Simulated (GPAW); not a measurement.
System: Pb.

Input

```
from ase.dft.bandgap import bandgap
from ase.io import read, write
from ase.units import Bohr, GPa
from gpaw import GPAW, PW
from gpaw.elf import elf_from_dft_calculation

atoms = read('Pb.xyz')

calc = GPAW(mode=PW(600),
            xc='LDA',
            kpts={'size': (7, 7, 7), 'gamma': True},
            occupations={'name': 'methfessel-paxton', 'width': 0.1, 'order': 1},
            nbands=24,
            convergence={'density': 1e-05, 'energy': 1e-05},
            maxiter=150,
            txt='gpaw.txt')
atoms.calc = calc
energy = atoms.get_potential_energy()
forces = atoms.get_forces()
stress = atoms.get_stress()
calc.write('gs.gpw')
write('result.traj', atoms)
print(f'Energy: {energy:.6f} eV')
print('Forces (eV/A):')
print(forces.round(4))
print('Stress (GPa):', (stress / GPa).round(3))
print('Fermi level:', round(calc.get_fermi_level(), 4), 'eV')
print(f'Gap: {bandgap(calc)[0]:.4f} eV, direct: {bandgap(calc, direct=True)[0]:.4f} eV')

# fields on the real-space grid
write('density.cube', atoms, data=calc.get_pseudo_density() * Bohr**3)
write('potential.cube', atoms, data=calc.get_electrostatic_potential())
write('elf.cube', atoms, data=elf_from_dft_calculation(calc).data)
```

Launched as:

```sh
OMP_NUM_THREADS=1 python run.py
```

Below, planes, directions and counts refer to the conventional cell (a = 6.88 Å, b = 6.88 Å, c = 6.88 Å, α = 90.00°, β = 90.00°, γ = 90.00°).

Space group Fd-3m; a cell that goes back to a database of computed crystals (as listed there, or changed since), not necessarily the ambient phase.

Method: Kohn-Sham DFT of a periodic cell, LDA, GPAW PAW data sets (gpaw-data 1.2.1) (GPAW).

> What will maps of the valence pseudo-density and electron localisation function show?

Pb–Pb (2.98 Å): ρ is about 0.29 e/Å³ halfway; the ELF is about 0.40 at the midpoint.

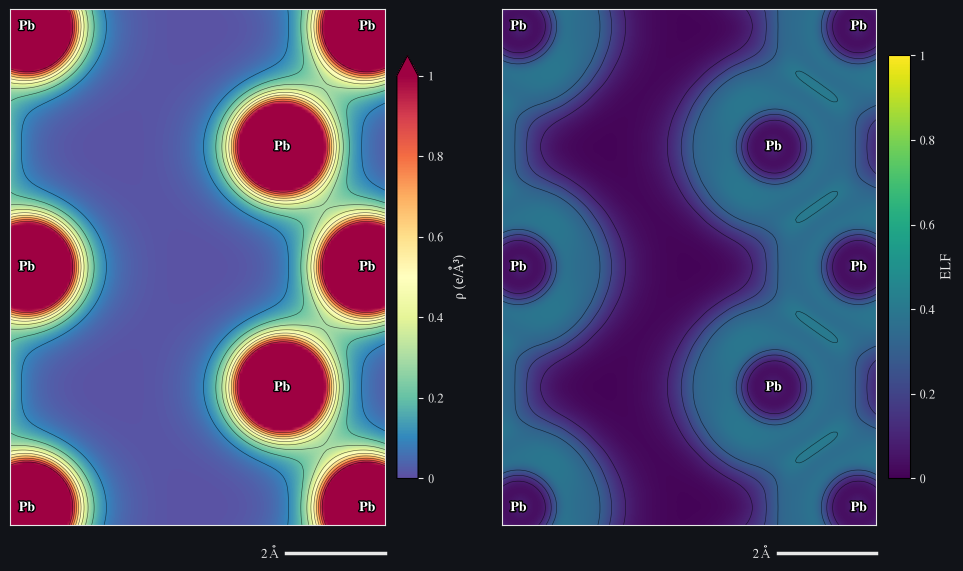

Computed valence pseudo-density and electron localisation function on the (011) plane of the conventional cell, in this order. 

In a PAW calculation such maps are meaningful between the atoms, not at the nuclei.

The LDA single point behind this (2 atoms in its input) took 25 s (wall time) on one thread of Arm Neoverse V1. The host was shared with other jobs, which can slow a run.
